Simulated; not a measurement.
Input file:

```
crystal:
  lattice:
    - [3.2842019181, 0.0, 0.0]
    - [-1.642100959, 2.8442022922, 0.0]
    - [0.0, 0.0, 22.3757499658]
  atoms:
    - { symbol: Sc, position: [0.3333333333, 0.6666666667, 0.2011105776] }
    - { symbol: C, position: [0.0, 0.0, 0.2555864049] }
    - { symbol: Sc, position: [0.6666666667, 0.3333333333, 0.3100622323] }
    - { symbol: Sc, position: [0.6666666667, 0.3333333333, 0.502234562] }
    - { symbol: C, position: [0.3333333333, -0.3333333333, 0.5567103893] }
    - { symbol: Sc, position: [1.0, 0.0, 0.6111862166] }
basis:
  ecutwfc: 420
kpoints:
  mp_grid: { grid: [12, 12, 1] }
hamiltonian:
  xc: pbe
  dispersion: d3bj
scf:
  occupations: { method: gaussian, width: 0.1 }
output:
  forces: true
  eigenvalues: true
  write_density: true
  write_potential: true
  elf: true
  volumetric_format: npy
efield:
  axis: 3
  dipole_correction: true
  ramp_width: 0.04
```

Run with:

```sh
dft run input.yaml --threads 1 --pin off --max-ram 3072MiB --backend cpu --events-out ev --progress --plain --runs-dir out
```

Not relaxed (largest force component 0.4 eV/Å).

Theory: DFT PBE+D3(BJ), scalar-relativistic, plane waves, PAW.

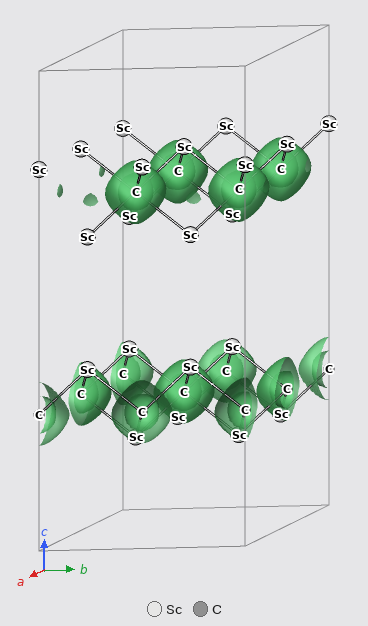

Sc$_{2}$C (slab). Isosurface of the ELF at 0.75 (green), seen slightly off an axis. Only the valence region is drawn (cores and ρ < 0.01 e/Å³ removed). Sticks mark near contacts.

**Identify the bonds, lone pairs and shells in this picture.**

The ELF exceeds this value in two regions wrapped around C (the valence shell of each), counted in one cell of 6 atoms. Counts are for one cell; the picture repeats the cell along the surface. Profiles from the grid: Sc–C (2.25 Å): the ELF peaks at about 0.80 in the valence shell of C, 0.7 Å from its nucleus, and is about 0.25 at the midpoint.

**Does the calculation give a band gap?**

It has no gap at the Fermi level at this level of theory.

Time and hardware: the PBE+D3(BJ) single point behind this (6 atoms in its input) needed 12 s of wall time on one thread of Arm Neoverse V2, with a peak memory of 0.42 GiB. The host was shared, and the program was a development build.
